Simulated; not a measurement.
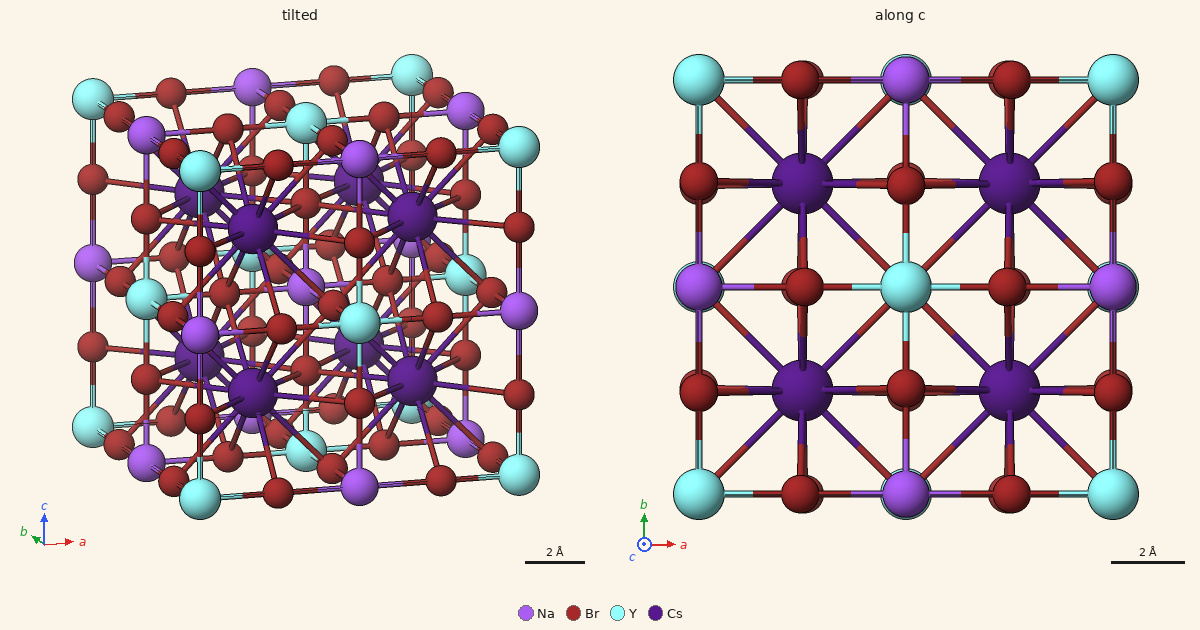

Ball-and-stick representation of a periodic structure, projected slightly off an axis and along the c axis. The outline marks the conventional unit cell. Cell: a = 11.42 Å, b = 11.42 Å, c = 11.42 Å, α = 90.00°, β = 90.00°, γ = 90.00°.

The picture shows a structure as deposited in the Crystallography Open Database, scaled to 103.1 % of the listed volume; the geometry isn't optimised. It went into a calculation with the program.

State composition, symmetry and coordination.

Its composition is Cs2NaYBr6. It is face-centred cubic, space group Fm-3m (No. 225). Among the common structure types it is double perovskite (elpasolite, K₂NaAlF₆ type). The cell comprises 4 formula units: 8 Cs, 4 Na, 4 Y, 24 Br. The coordination shell of Na holds six Br in an octahedral arrangement at about 2.9 Å. The neighbours of Br are four Cs, one Na and one Y in a distorted octahedral arrangement (about 4.0 Å to Cs, 2.9 Å to Na, 2.8 Å to Y). Around each Y lie six Br in an octahedral arrangement at about 2.8 Å. Cs bonds to twelve Br in a cuboctahedral arrangement at about 4.0 Å. With all bonds counted the structure is a three-dimensional framework. Leaving out the bonds to Cs and Na, what remains is separate YBr6 groups.

The calculation: DFT, PAW plane waves, PBE, with a 420 eV plane-wave basis, k-points about 0.24 Å⁻¹ apart, Fermi-Dirac smearing of 0.1 eV, no spin polarisation.

Metal or not?

An insulator at this level, with a gap of 4.22 eV on the k-mesh.

What are the atomic charges by Bader's partition?

Cs +0.87 e; Na +0.86 e; Y +2.01 e; Br -0.77 e.

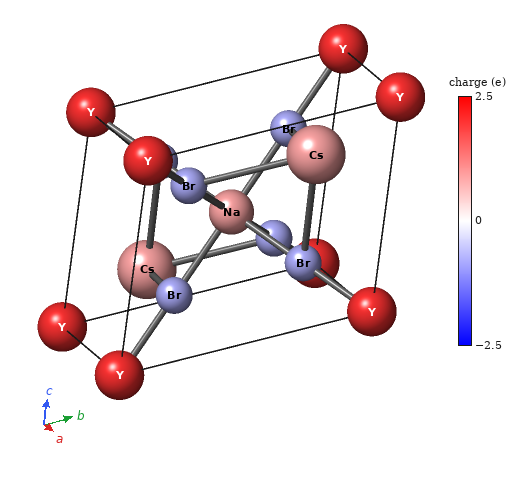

The atoms coloured by those charges. The run's cell of 10 atoms is drawn, so axes and origin can differ from the first picture.

Does this geometry sit at a stationary point of the energy?

No. The largest force is 0.05 eV/Å, on Br. The pressure is 0.3 GPa, so the cell would expand.

Timing: the run behind this (10 atoms in its input) took 73 s of wall time on one thread of Intel Xeon 6975P-C (Granite Rapids), with a peak memory of 1 GiB. The command was `dft run input.yaml --threads 1 --pin off --max-ram 2560MiB --backend cpu --events-out ev --progress --plain --runs-dir out`. The host was shared with other jobs. The program was a development build.
